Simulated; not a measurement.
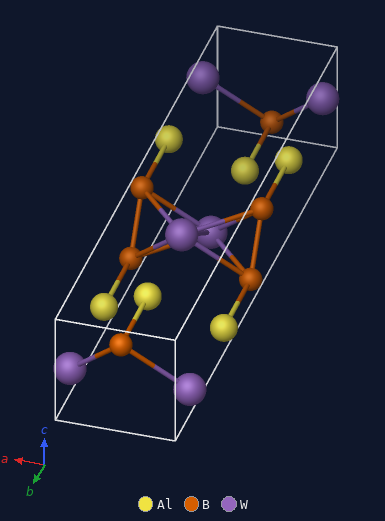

Ball-and-stick representation of a periodic structure, projected from a general direction. The frame is the conventional unit cell; atoms at its boundary are shown with their periodic copies.

The lattice constants are a = 3.168 Å, b = 13.775 Å, c = 3.076 Å, α = 90.00°, β = 90.00°, γ = 90.00°.

> Work out the formula from the picture.

AlBW. The cell holds 4 Al, 4 B, 4 W, counting shared atoms by their share.

> Give the crystal system and centring.

Base-centred orthorhombic.

> Which of the 230 space groups is it?

Cmcm (No. 63), with Al on 4c, B on 4c and W on 4c.

It goes back to a structure as deposited in the Crystallography Open Database. The cell was then strained or its atoms displaced on purpose. It was set up as input for a calculation with the program.

Timing: the r2SCAN fixed-volume relaxation behind this (6 atoms in its input) was stopped at its time limit after 9.7 min of wall time on one thread of Arm Neoverse N1, with a peak memory of 0.88 GiB. The host was shared, so the time is rough. The program was a development build.
